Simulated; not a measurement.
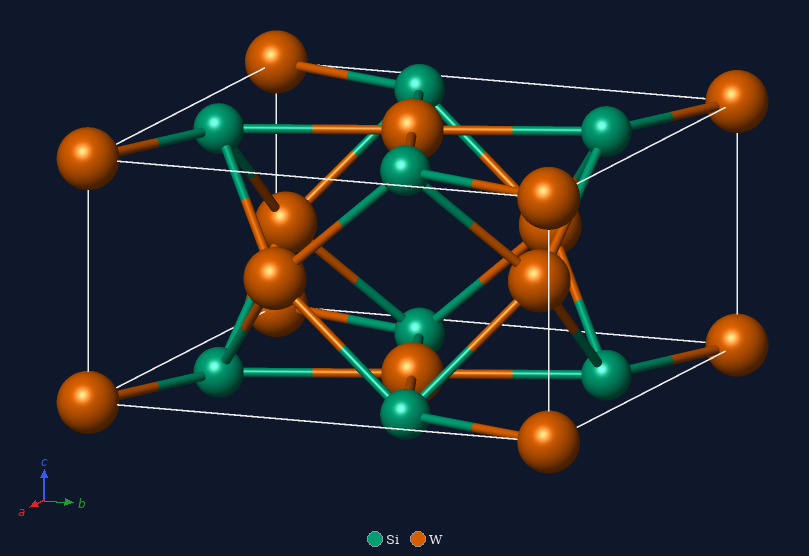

An orthographic ball-and-stick view of the structure, slightly off an axis. The parallelepiped is the conventional unit cell. Cell: a = 6.62 Å, b = 6.62 Å, c = 3.32 Å, α = 90.00°, β = 90.00°, γ = 90.00°.

The structure was taken from a structure listed in the Materials Project. Earlier steps of the study may have refined or changed the cell and positions. It went into a calculation with the program.

Q: Describe the crystal.

A: Its composition is Si2W3. The lattice is primitive tetragonal and the space group P4/mbm (No. 127). Content of the cell: 4 Si, 6 W (Z = 2). Every Si atom has eight W and one Si (about 2.6 Å to W, 2.5 Å to Si) as neighbours. W takes two kinds of site: 2a with four Si in a square planar arrangement at about 2.6 Å; 4h with six Si at about 2.5 Å. Some metal-metal contacts may not be counted. The bonds build a three-dimensional framework.

All computed values are from the program, DFT PBE, scalar-relativistic, plane waves, PAW. Settings: an energy cutoff of 420 eV, k-grid 6×6×12, Gaussian smearing of 0.1 eV, no spin polarisation.

Q: What is the band gap, if any?

A: No gap: in this calculation bands cross the Fermi level.

Q: Give the Bader charge of each element.

A: Si -0.37 e; W +0.22 to +0.26 e.

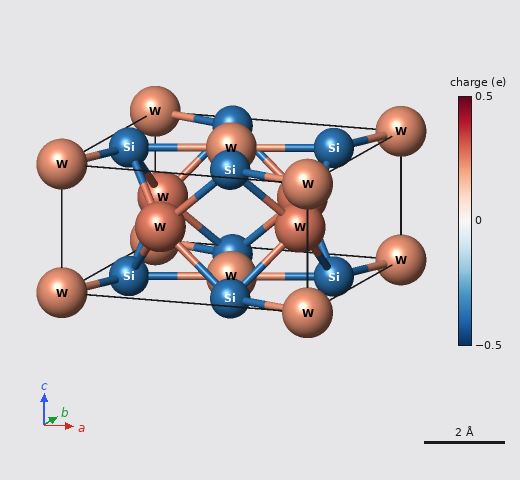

The atoms coloured by those charges. The run's cell of 10 atoms is drawn.

Q: Is the structure relaxed at this level of theory?

A: Yes. All forces vanish to within 0.01 eV/Å. The pressure is 0.0 GPa, close to zero.

The PBE single point behind this (10 atoms in its input) took 5.1 min on one thread of Intel Xeon Platinum 8259CL (Skylake/Cascade Lake), with a peak memory of 1.1 GiB. Launch command: `dft run input.yaml --threads 1 --pin off --max-ram 2560MiB --backend cpu --events-out ev --progress --plain --runs-dir out`. The host was shared, and the program was a development build.
